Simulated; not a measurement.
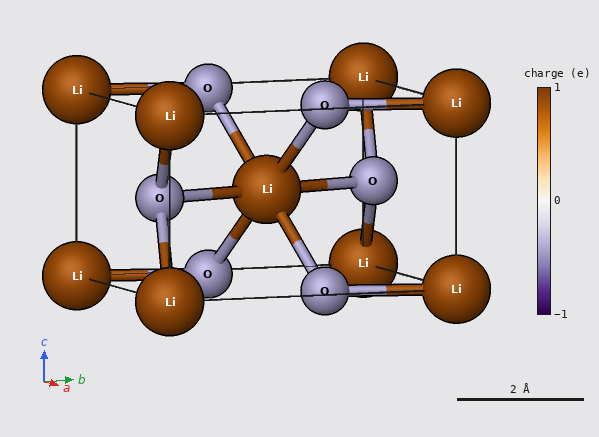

Ball-and-stick drawing of the structure, looking slightly off an axis. One simulation cell is outlined, and atoms on its boundary appear in each equivalent place. The atoms of this LiO2 cell are coloured by their Bader charge.

Setup: DFT, PAW plane waves, PBE; plane waves up to 420 eV, an 8×6×10 mesh of k-points, Fermi-Dirac smearing of 0.1 eV, no spin polarisation.

Describe the charge distribution among the elements.

Answer. Most positive: Li; most negative: O. Charges: about Li +0.9 e; O -0.4 e.

The picture shows a structure as deposited in the Crystallography Open Database, scaled to 101.6 % of the listed volume; the geometry isn't optimised. It went into a calculation with the program.

Cost: the run behind this (6 atoms in its input) took 52 s of wall time on one thread (processor not recorded). The program was a development build.
